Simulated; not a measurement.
Single-point calculation, with input and output: Al8Sb8H2O (part 2 of 2)

Continued. System: Al8Sb8H2O (slab, 19 atoms in the cell). Method: DFT PBE+D3(BJ), scalar-relativistic, plane waves, PAW, no spin polarisation; cutoff 420 eV, 2×2×1 k-mesh, Gaussian smearing of 0.05 eV. The structure derives from an entry of the Crystallography Open Database. It belongs to a series of runs on one base structure; here: the whole at its places in the relaxed adsorbed structure.

Geometry of the input (Å; fractional positions):
```
8.6961  0.0000  0.0000
-4.3481  7.5311  0.0000
0.0000  0.0000  22.4377
Sb 0.1667  0.8333  0.3565
Sb 0.1667  0.3333  0.3565
Sb 0.6667  0.8333  0.3565
Sb 0.6667  0.3333  0.3565
Al 0.3333  0.1667  0.3961
Al 0.3333  0.6667  0.3961
Al 0.8333  0.1667  0.3961
Al 0.8333  0.6667  0.3961
Sb 0.2956  0.6409  0.5226
Sb 0.3155  0.1387  0.5221
Sb 0.8195  0.6209  0.5210
Sb 0.8290  0.1570  0.5174
Al 0.4951  -0.0218  0.5517
Al 0.4785  0.4814  0.5400
Al -0.0282  -0.0385  0.5395
Al -0.0208  0.4656  0.5791
O  0.5478  0.0593  0.6380
H  0.4754  0.1136  0.6477
H  0.6731  0.1585  0.6383
```

### Output, continued
```
--- Forces (eV/Å), atoms counted from 1 ---
  atom   1  Sb    -0.05006223     0.02523170     0.01881496
  atom   2  Sb     0.05210576    -0.06129582    -0.02805343
  atom   3  Sb    -0.04019914    -0.06365721     0.18753343
  atom   4  Sb    -0.06623976    -0.06145539     0.01795128
  atom   5  Al    -0.04032491     0.05925526     0.01489583
  atom   6  Al    -0.04132302    -0.07866399     0.08546358
  atom   7  Al     0.08471235     0.18052695    -0.26693900
  atom   8  Al     0.09120537    -0.01430074    -0.02064871
  atom   9  Sb     0.00652655     0.00429468    -0.00788995
  atom  10  Sb     0.00704165     0.01212364    -0.00966969
  atom  11  Sb    -0.00150747     0.00022953     0.00220683
  atom  12  Sb    -0.00073242    -0.00873401     0.00560210
  atom  13  Al    -0.00376442     0.01032095     0.01734674
  atom  14  Al    -0.00638854    -0.00731608    -0.00686682
  atom  15  Al     0.00960395     0.00639019    -0.01008208
  atom  16  Al     0.00138049    -0.00294173     0.00958209
  atom  17  O      0.00337824     0.02478608    -0.00714793
  atom  18  H     -0.00023508    -0.00905316    -0.00232769
  atom  19  H     -0.00515683    -0.01570657     0.00024249
  max |Σ_I F_I| component: 3.43e-5 eV/Å
--- Band table (eV) ---
  k-point 0: bands = ["-29.5335", "-29.5206", "-29.5188", "-29.5125", "-29.5075", "-29.5032", "-29.5022", "-29.5006", "-29.4998", "-29.4976", "-29.4925", "-29.4905", "-29.4894", "-29.4851", "-29.4846", "-29.4827", "-29.4741", "-29.4712", "-29.4683", "-29.4645", "-28.6116", "-28.6029", "-28.5899", "-28.5880", "-28.5801", "-28.5213", "-28.5185", "-28.5094", "-28.5071", "-28.4892", "-28.4882", "-28.4849", "-28.4766", "-28.4740", "-28.4715", "-28.4130", "-28.4095", "-28.3670", "-28.3646", "-28.3566", "-24.7096", "-12.3755", "-11.4758", "-10.3407", "-10.3054", "-10.2703", "-10.1315", "-9.6728", "-9.0718", "-9.0216", "-8.9533", "-7.6668", "-6.6109", "-6.4667", "-6.0903", "-5.6647", "-5.6180", "-5.6113", "-4.8528", "-3.2490", "-3.1450", "-3.1003", "-3.0381", "-2.9083", "-2.8391", "-2.3248", "-1.9044", "-1.8731", "-1.8053", "-1.7878", "-1.7779", "-1.5392", "-1.4402", "-1.1666", "-0.6828", "-0.6764", "-0.5518", "0.0281", "0.0735", "0.2590", "0.3247", "0.5422", "0.7109", "0.9653", "1.2031", "1.2667", "1.4249", "1.5720", "1.7689", "1.9310", "2.0782", "2.2869", "2.4358", "2.6170", "3.1604"]
  k-point 1: bands = ["-29.5333", "-29.5200", "-29.5193", "-29.5122", "-29.5075", "-29.5029", "-29.5025", "-29.5006", "-29.4997", "-29.4976", "-29.4926", "-29.4903", "-29.4894", "-29.4854", "-29.4844", "-29.4832", "-29.4741", "-29.4712", "-29.4683", "-29.4647", "-28.6116", "-28.6029", "-28.5899", "-28.5880", "-28.5801", "-28.5212", "-28.5183", "-28.5095", "-28.5073", "-28.4892", "-28.4882", "-28.4849", "-28.4767", "-28.4740", "-28.4716", "-28.4130", "-28.4095", "-28.3670", "-28.3646", "-28.3566", "-24.7096", "-12.3754", "-11.0695", "-10.9648", "-10.3381", "-10.3148", "-9.7614", "-9.6507", "-9.5828", "-9.0687", "-8.9850", "-7.6250", "-6.2239", "-5.8874", "-5.4015", "-5.3474", "-5.2421", "-4.9124", "-4.3543", "-4.1987", "-4.0717", "-3.9596", "-3.2058", "-3.1073", "-3.0422", "-2.9962", "-2.8756", "-2.8030", "-2.6083", "-2.4272", "-1.5961", "-1.3689", "-1.3455", "-1.2959", "-1.0127", "-0.8517", "-0.6635", "0.2290", "0.3143", "0.7593", "0.8697", "1.0006", "1.5591", "1.7423", "1.9521", "1.9863", "2.2934", "2.5690", "2.7443", "2.8589", "3.0106", "3.1380", "3.1442", "3.2553", "3.4150"]
  k-point 2: bands = ["-29.5333", "-29.5204", "-29.5187", "-29.5126", "-29.5075", "-29.5030", "-29.5022", "-29.5005", "-29.4998", "-29.4975", "-29.4925", "-29.4905", "-29.4894", "-29.4851", "-29.4843", "-29.4833", "-29.4741", "-29.4711", "-29.4683", "-29.4648", "-28.6116", "-28.6029", "-28.5899", "-28.5880", "-28.5801", "-28.5213", "-28.5183", "-28.5094", "-28.5072", "-28.4892", "-28.4882", "-28.4849", "-28.4766", "-28.4740", "-28.4715", "-28.4130", "-28.4095", "-28.3670", "-28.3646", "-28.3566", "-24.7096", "-12.3786", "-11.0234", "-10.9958", "-10.3764", "-10.2931", "-9.7523", "-9.6576", "-9.5799", "-9.0714", "-8.9914", "-7.5733", "-6.2636", "-6.0302", "-5.3833", "-5.2963", "-5.2539", "-4.7937", "-4.3587", "-4.2591", "-4.0544", "-3.9548", "-3.1831", "-3.0760", "-3.0369", "-2.9072", "-2.8483", "-2.8310", "-2.5781", "-2.4764", "-1.6802", "-1.3618", "-1.3342", "-1.2996", "-1.0469", "-0.9346", "-0.6936", "0.2587", "0.2873", "0.7303", "0.8143", "0.9566", "1.7192", "1.7653", "1.8680", "2.0873", "2.3644", "2.6968", "2.7561", "2.9051", "2.9785", "3.1450", "3.2022", "3.2860", "3.3681"]
  k-point 3: bands = ["-29.5334", "-29.5198", "-29.5192", "-29.5122", "-29.5075", "-29.5031", "-29.5022", "-29.5008", "-29.4997", "-29.4977", "-29.4923", "-29.4906", "-29.4895", "-29.4850", "-29.4847", "-29.4830", "-29.4742", "-29.4711", "-29.4683", "-29.4647", "-28.6115", "-28.6029", "-28.5899", "-28.5880", "-28.5801", "-28.5213", "-28.5185", "-28.5094", "-28.5071", "-28.4892", "-28.4882", "-28.4849", "-28.4766", "-28.4740", "-28.4715", "-28.4130", "-28.4095", "-28.3670", "-28.3646", "-28.3566", "-24.7096", "-12.3778", "-11.0644", "-10.9524", "-10.3519", "-10.3183", "-9.7462", "-9.6703", "-9.5856", "-9.0346", "-9.0233", "-7.5653", "-6.2929", "-6.0262", "-5.3642", "-5.2808", "-5.0339", "-4.9923", "-4.4628", "-4.1858", "-4.1125", "-3.9134", "-3.1872", "-3.0996", "-3.0390", "-2.9206", "-2.8558", "-2.7727", "-2.6531", "-2.4346", "-1.6568", "-1.3789", "-1.3297", "-1.3179", "-1.0104", "-0.9408", "-0.5702", "0.0288", "0.4573", "0.6889", "0.8125", "1.1110", "1.5148", "1.8252", "1.9129", "2.2095", "2.3143", "2.5335", "2.6147", "2.9086", "2.9296", "3.0923", "3.0978", "3.2713", "3.4110"]
```

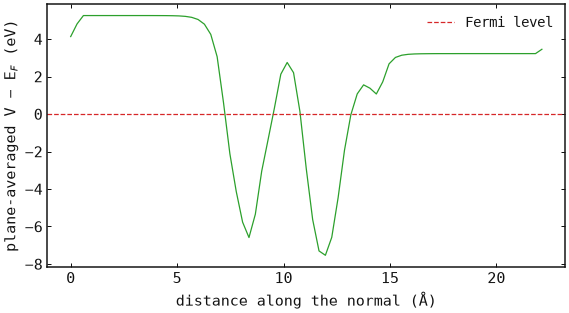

Figure 1. Plane average of the electrostatic potential energy of an electron across the cell, from the Fermi level. The vacuum level lies 3.22 eV above the Fermi level on the upper side and 5.25 eV on the lower.

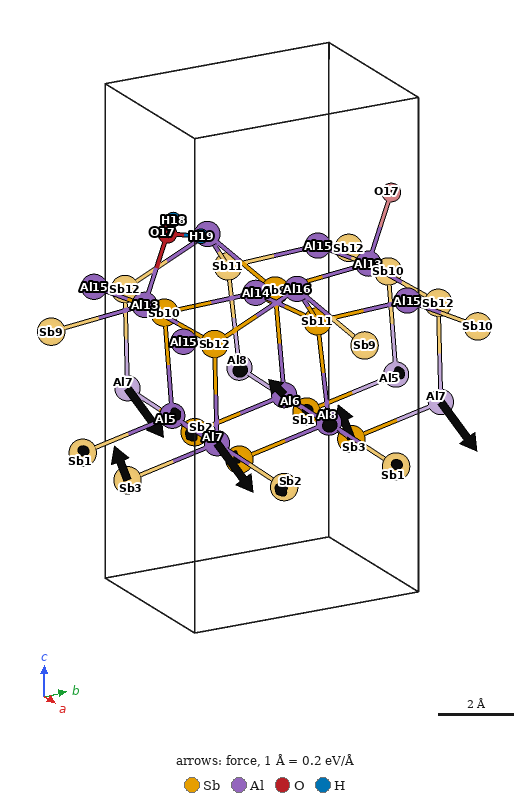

Figure 2. Forces on the atoms as black arrows (ball-and-stick view of the cell of the calculation, with the vacuum cut short, seen slightly off an axis; neighbours outside the cell are drawn fainter; atoms are numbered from 1 in the order of the input); the smallest are left out. The largest act on Al7 (0.33 eV/Å); Sb3 (0.20 eV/Å); Al6 (0.12 eV/Å). The geometry is not a stationary point of this energy.

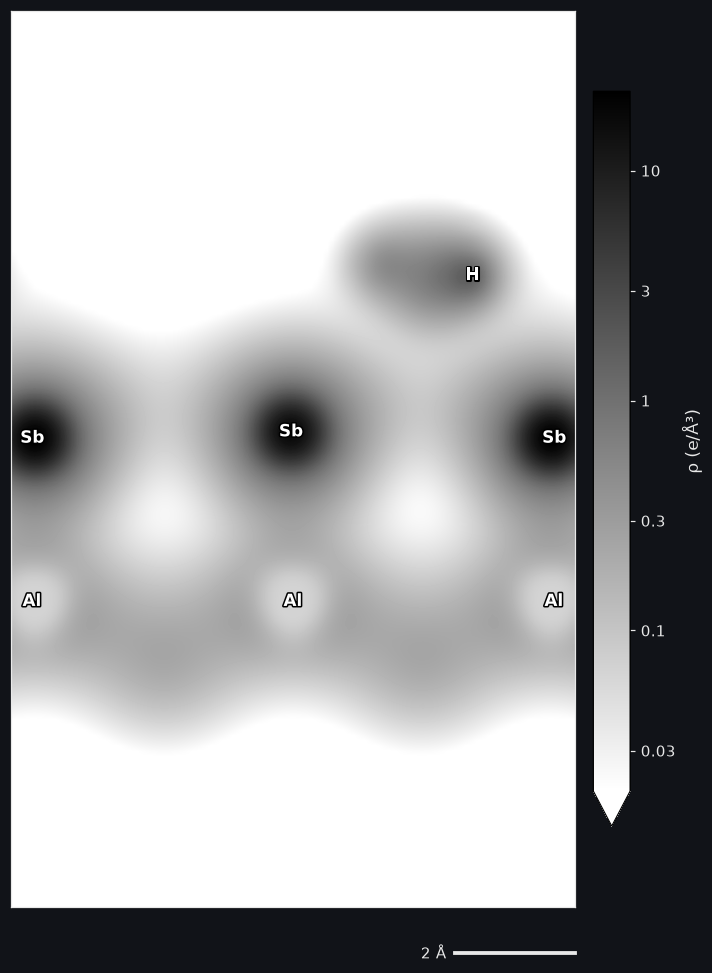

Figure 3. Valence electron density on the (010) plane of the calculation cell, a cut from vacuum to vacuum. Atoms in the plane: Al, Sb and H. Al–Sb (2.72 Å): ρ is about 0.35 e/Å³ halfway. Al–Sb (2.83 Å): ρ at the midpoint is about 0.29 e/Å³. The density dies away to nearly zero in the vacuum. The plotted fields are those of the smooth pseudo-waves, so they aren't physical inside the PAW spheres.

The PBE+D3(BJ) single point behind this (19 atoms in its input) needed 11 s (wall time) on 4 threads of Arm Neoverse V2, with a peak memory of 3 GiB. The command was `dft run input.yaml --threads 4 --pin off --max-ram 10240MiB --backend cpu --events-out ev --progress --plain --runs-dir out`. The host was shared with other jobs. The program was a development build.
